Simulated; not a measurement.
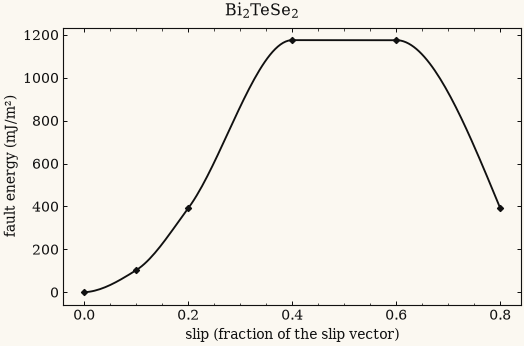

The figure shows the fault energy against slip for Bi₂TeSe₂, space group R-3m (No. 166).

The given structure:
```
CELL_PARAMETERS angstrom
2.10982 -3.65432 0.00000
2.10982 -1.21811 -9.69974
10.54910 3.65432 0.00000
ATOMIC_POSITIONS crystal
Bi 0.54075 0.78330 0.10034
Bi 0.87409 0.78330 0.43367
Bi 0.20742 0.78330 0.76701
Bi 0.79258 0.21670 0.16329
Bi 0.12591 0.21670 0.49663
Bi 0.45925 0.21670 0.82996
Te 0.00000 0.00000 0.96515
Te 0.33333 0.00000 0.29848
Te 0.66667 0.00000 0.63182
Se 0.27873 0.37286 0.03483
Se 0.61206 0.37286 0.36817
Se 0.94539 0.37286 0.70150
Se 0.05461 0.62714 0.22880
Se 0.38794 0.62714 0.56213
Se 0.72127 0.62714 0.89547
```

How it was computed, with an electronic-structure code: rigid slide of a crystal across a plane by tilting cell vector c, one fault a cell, unrelaxed, by plane-wave density functional theory with PAW datasets, free energies less that of the undisturbed cell; scalar-relativistic. Level: PBEsol, no spin polarisation.

wave cutoff 420 eV; k mesh 8×4×3; occupations Gaussian; smearing width 0.05 eV; k shift (0, 0, 0) (mesh steps); start relaxed; height of the cut 0 (fraction of cell vector c); slip vector (1, 0) (multiples of cell vectors a and b).

The points at slip 0.6 and 0.8 follow from computed ones by symmetry.

> How high is the barrier to slip, and is there a metastable fault?

The highest fault energy among the points, a lower bound to the barrier to rigid slip along this vector, is 1180 mJ/m² at slip 0.4; no local minimum, hence no metastable fault, shows among the points.

Keep in mind: odd k mesh can miss points on the zone edge.

The computed values:

```
slip (fraction of the slip vector)  fault energy (mJ/m²)
                               0.0                   0.0
                               0.1                 102.9
                               0.2                 391.5
                               0.4                1175.1
                               0.6                1175.1
                               0.8                 391.5
```

Timing: 4 of the runs behind this (PBEsol single point; inputs of 15 atoms) took 3.2 to 6.4 min of wall time each, on 2 threads of Arm Neoverse N1. Launch command: `dft run input.yaml --threads 2 --pin off --max-ram 5120MiB --backend cpu --events-out ev --progress --plain --runs-dir out`. The hosts were shared, and the program was a development build.
